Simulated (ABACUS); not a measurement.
**Energy of Mo2C along an even scaling of the cell**

System: Mo2C (3 atoms in the cell).
Method: Kohn-Sham DFT of a periodic cell, PBE, PseudoDojo NC SR 0.4.1 PBE standard, no spin polarisation (ABACUS 3.10.1).

The 7 runs differ only in the geometry, by an even scaling of the cell at fixed fractional positions. The structure derives from a Materials Project entry.

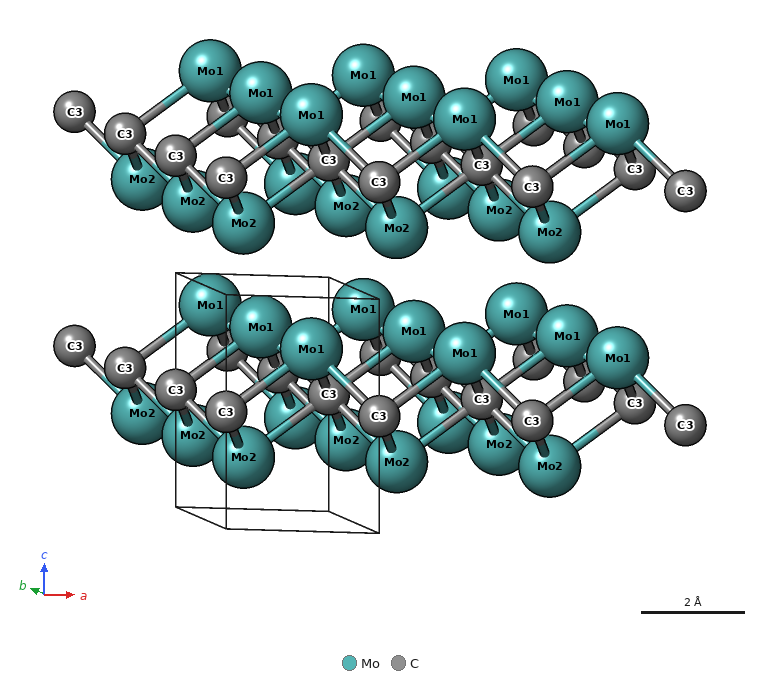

Figure 1. The structure of run 4 (ball-and-stick view of the cell of the calculation, repeated 3 × 3 × 2, seen slightly off an axis; atoms are numbered from 1 in the order of the input).

## Input file of run 4
```
INPUT_PARAMETERS
suffix              Mo2C
calculation         scf
basis_type          pw
pseudo_dir          ./
symmetry            1
dft_functional      pbe
ecutwfc             82
pseudo_rcut         10
nspin               1
nbands              20
ks_solver           dav
smearing_method     fd
smearing_sigma      0.00367493
scf_thr             1e-08
scf_nmax            100
mixing_type         broyden
mixing_beta         0.7
cal_force           1
cal_stress          1
kpar                4
```

## File STRU of run 4
```
ATOMIC_SPECIES
Mo 95.9500 Mo.upf
C 12.0110 C.upf

LATTICE_CONSTANT
1.8897261246

LATTICE_VECTORS
3.0560497016 0.0000000000 0.0000000000
-1.5280248508 2.6466166768 0.0000000000
0.0000000000 0.0000000000 4.6389568500

ATOMIC_POSITIONS
Direct

Mo
0.0
2
0.6666666667 0.3333333333 0.7502315700 1 1 1
0.3333333333 0.6666666667 0.2497684300 1 1 1

C
0.0
1
0.0000000000 0.0000000000 0.5000000000 1 1 1
```

## File KPT of run 4
```
K_POINTS
0
Gamma
10 10 6 0 0 0
```

Command:
```bash
OMP_NUM_THREADS=1 mpirun -np 4 abacus > log
```

Lattice vectors (Å) and fractional positions of run 4:
```
   3.056050    0.000000    0.000000
  -1.528025    2.646617    0.000000
   0.000000    0.000000    4.638957
Mo  0.666667  0.333333  0.750232
Mo  0.333333  0.666667  0.249768
C   0.000000  0.000000  0.500000
```

Run 5 differs from it as follows:
```diff
-3.0560497016 0.0000000000 0.0000000000
--1.5280248508 2.6466166768 0.0000000000
-0.0000000000 0.0000000000 4.6389568500
+3.0762890312 0.0000000000 0.0000000000
+-1.5381445156 2.6641444504 0.0000000000
+0.0000000000 0.0000000000 4.6696793139
```

## Results, with one run withheld

```csv
run,volume per atom (Å³),"free energy per atom, from the lowest run given (meV)",pressure (GPa)
1,11.757,59.68,24.14
2,12.007,28.29,16.11
3,12.257,8.79,8.89
4,12.507,0.00,2.39
5,12.757,?,?
6,13.007,10.33,−8.71
7,13.257,27.61,−13.43
```

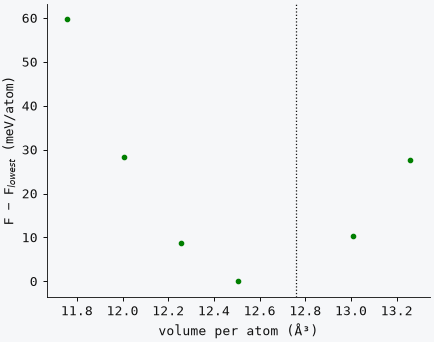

Figure 2. Free energy per atom of the runs given; the dotted line marks run 5.

Estimate the energy of run 5 from the others.

A cubic polynomial in V^(−2/3) (the Birch–Murnaghan form), fitted to the 6 runs given, misses them by at most 0.01 meV per atom. With x = V^(−2/3) − 0.18619 Å⁻², it reads F = 1.195 + 2465 x + 7.7676e+05 x² + 6.8757e+05 x³ (meV per atom). At run 5 it gives 0.83 meV per atom, and the run itself gives 0.83. The slope of the fit gives a pressure −dF/dV of −3.41 GPa there, and the run prints −3.45 GPa. The fit has its minimum at 12.608 Å³ per atom, where V d²F/dV² gives 298 GPa. Cell shape and fractional positions are held, so this is the stiffness under even scaling; the relaxed bulk modulus wasn't computed.

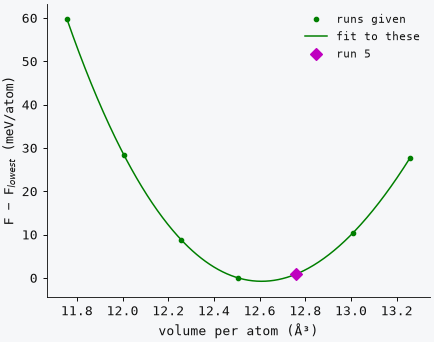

Figure 3. The fit and the withheld run.

## Some lines of the output (run 5)
```
[...]
                             Volume (A^3) = 38.2711
 E_Fermi        1.5231621449         20.7236841486
 E_Fermi        1.3822696660         18.8067436298
 E_Fermi        1.4449730021         19.6598662842
 E_Fermi        1.4429467302         19.6322974411
 E_Fermi        1.4397110362         19.5882735663
 E_Fermi        1.4407944250         19.6030138266
 E_Fermi        1.4406955658         19.6016687780
 E_KS(sigma->0) -293.1759239217      -3988.8630817498
 E_Fermi        1.4406923415         19.6016249092
 final etot is -3988.87137 eV
 EFERMI = 19.601624909 eV
 TOTAL-PRESSURE: -34.544852 KBAR
 !FINAL_ETOT_IS -3988.8713699519948932 eV
```

Time and hardware: 7 timed runs behind this (PBE equation of state; inputs of 3 atoms) took 21 to 24 s of wall time each (median 22 s), on 4 MPI ranks of Intel Xeon Platinum 8375C (Ice Lake). The hosts were shared with other jobs, which can slow a run.
